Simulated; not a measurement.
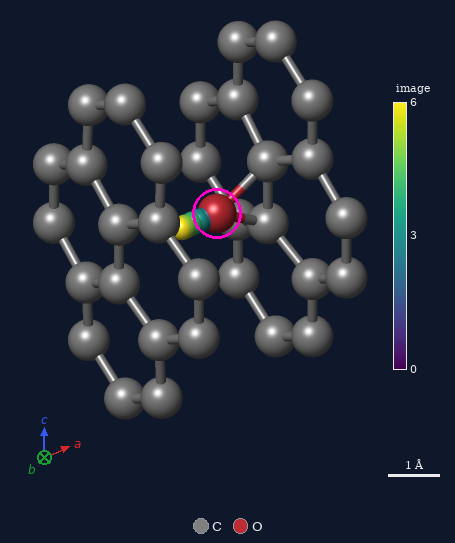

NEB run on a defect cell of composition C32O (33 atoms in the cell). Images are numbered from 0 (start) to 6 (end). The start is drawn whole; smaller spheres mark the moving atoms (O) in the later images, joined by lines and coloured by the number of the image. Style: ball-and-stick. Shown: the atoms within 4.0 Å of the middle of the path, along the b axis. The moving atom is ringed, with any periodic copies. Bonds to atoms that aren't drawn are left out.

Level of theory: DFT PBE+D3(BJ), scalar-relativistic, plane waves, PAW. Run with plane-wave cutoff 420 eV; k-point mesh 4 × 4 × 4; Gaussian smearing 0.1 eV; 5 movable images; climbing image.

Describe the path and its energy.

Answer. The O atom travels furthest, 0.86 Å from end to end, along −a, on a straight line. At the highest image its nearest neighbour (C) is 1.94 Å away, against 1.46 Å at the start, and the surrounding atoms stand up to 0.03 Å off the mean of their end positions. Breaking: 2 C–O (1.46 → 2.50 Å). Forming: 2 C–O (2.50 → 1.46 Å). The two ends have the same energy, and the highest point, image 3, lies 1.10 eV above the start. The band converged in 4 iterations, with a climbing image at the top.

Limits of the set-up: the periodic images lie only 7.1 Å apart, so the values are limited by the cell's size.

Cost: a run of the PBE+D3(BJ) path search behind this (33 atoms in its input) took 5.2 min (wall time) on 4 threads of AMD EPYC 9R45 (Zen 5), with a peak memory of 4.3 GiB. The command was `dft run input.yaml --threads 4 --pin off --max-ram 8192MiB --backend cpu --events-out ev --progress --plain --runs-dir out`. The host was shared, so the time is rough. The program was a development build.
